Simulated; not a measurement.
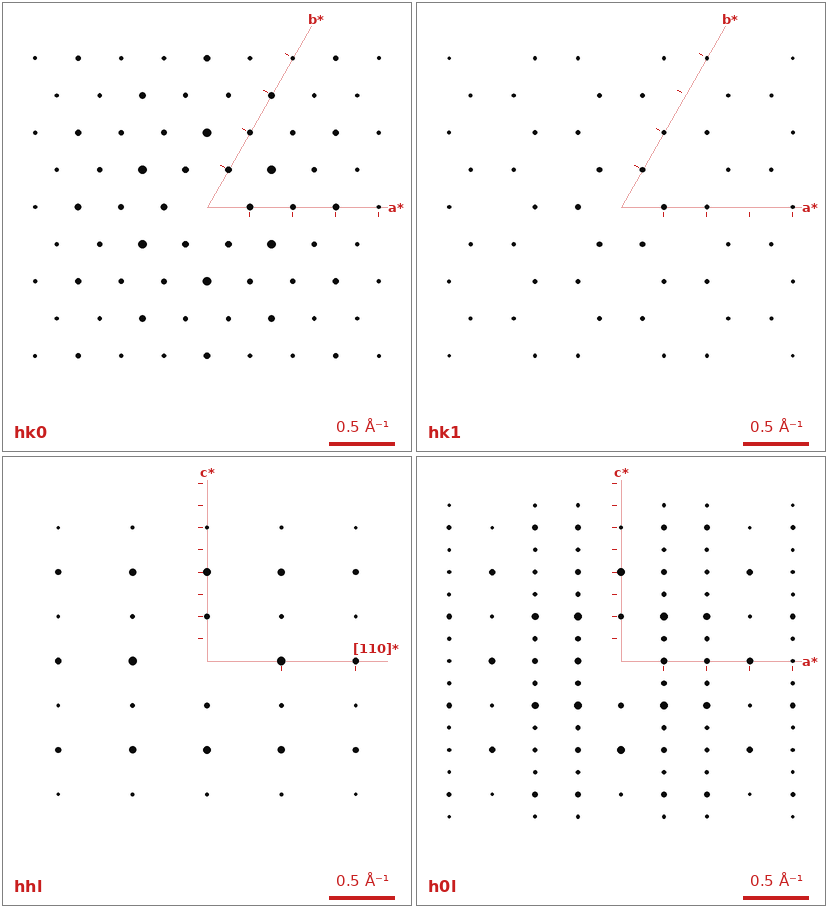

Simulated precession-type sections (X-rays; kinematic intensities, B = 0.5 Å²). The ticks mark integer indices of the conventional cell.

The compound is FeS. Structure: the input geometry of an electronic-structure calculation (not necessarily at equilibrium).

Read the reciprocal cell and give the direct cell.

Answer. a* = 0.335, b* = 0.335, c* = 0.174 Å⁻¹, γ* = 60°; the cell is hexagonal with a = 3.45 Å, c = 5.76 Å (hexagonal axes).

Which reflection conditions do the layers show?

Answer. Reflections are present only under these conditions. hkl: no condition; hk0: no condition; h0l: no condition; hhl: l = 2n; 00l: l = 2n. The lattice is primitive (P). Further gaps, such as 0 3 1, 3 0 1, 3 0 3, come from atoms on special positions, not from the group's general conditions.

Which space groups fit?

Answer. The intensities have Laue symmetry 6/mmm (the hk0 layer shows 6mm, hk1 shows 6mm). With these conditions the candidates are P6_3mc (No. 186), P-62c (No. 190), P6_3/mmc (No. 194). Diffraction geometry alone does not choose among them; the structure has P6_3/mmc.

Time and hardware: the run behind this (4 atoms in its input) took 3.4 s on 2 threads (processor not recorded). The program was a development build.
